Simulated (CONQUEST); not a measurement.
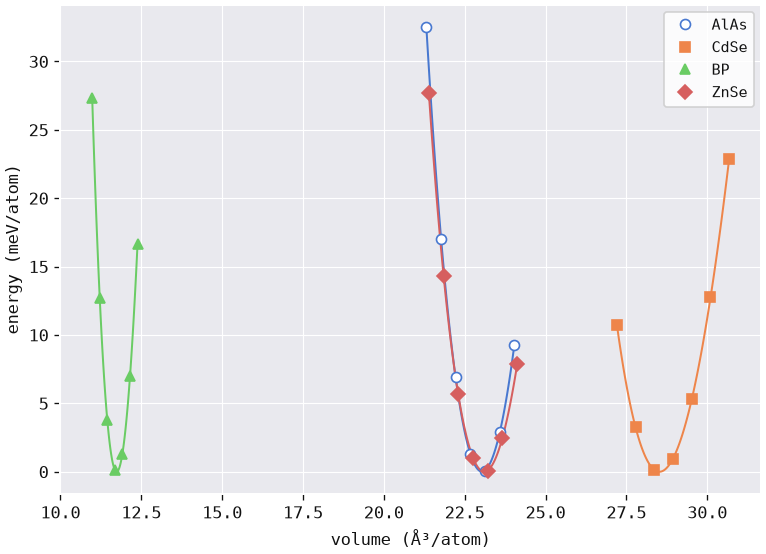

The figure shows the energy against volume, with one curve for each compound, for AlAs, BP, CdSe and ZnSe (all in space group F-43m (No. 216)).

Method: DFT in numerical atomic orbitals with pseudopotentials, no spin polarisation; energies at scaled volumes of the given cell, shape and fractions fixed, counted from the fit's minimum, third-order Birch-Murnaghan fit (CONQUEST 1.3). Level: PBEsol.

occupations Fermi–Dirac; smearing width 0.05 eV; potentials PseudoDojo NC PBEsol.

Settings that differ: AlAs: k mesh 7×7×5; CdSe: k mesh 6×6×5; BP: k mesh 8×8×6; ZnSe: k mesh 7×7×5.

Tabulate the plotted points.

AlAs:
```csv
volume (Å³/atom),energy (meV/atom)
21.31,32.52
21.77,17.05
22.22,6.92
22.67,1.29
23.13,0.02
23.58,2.92
24.04,9.27
```

CdSe:
```csv
volume (Å³/atom),energy (meV/atom)
27.21,10.73
27.78,3.29
28.36,0.14
28.94,0.90
29.52,5.34
30.10,12.74
30.68,22.88
```

BP:
```csv
volume (Å³/atom),energy (meV/atom)
10.98,27.33
11.21,12.67
11.45,3.78
11.68,0.13
11.92,1.31
12.15,7.00
12.38,16.64
```

ZnSe:
```csv
volume (Å³/atom),energy (meV/atom)
21.39,27.70
21.85,14.33
22.30,5.66
22.76,1.02
23.21,0.08
23.67,2.48
24.12,7.84
```

Run times: 4 timed runs behind this (PBEsol equation of state) took 5.4 to 18 min of wall time each, on one thread of various AMD EPYC and Intel Xeon processors. The hosts were shared with other jobs.
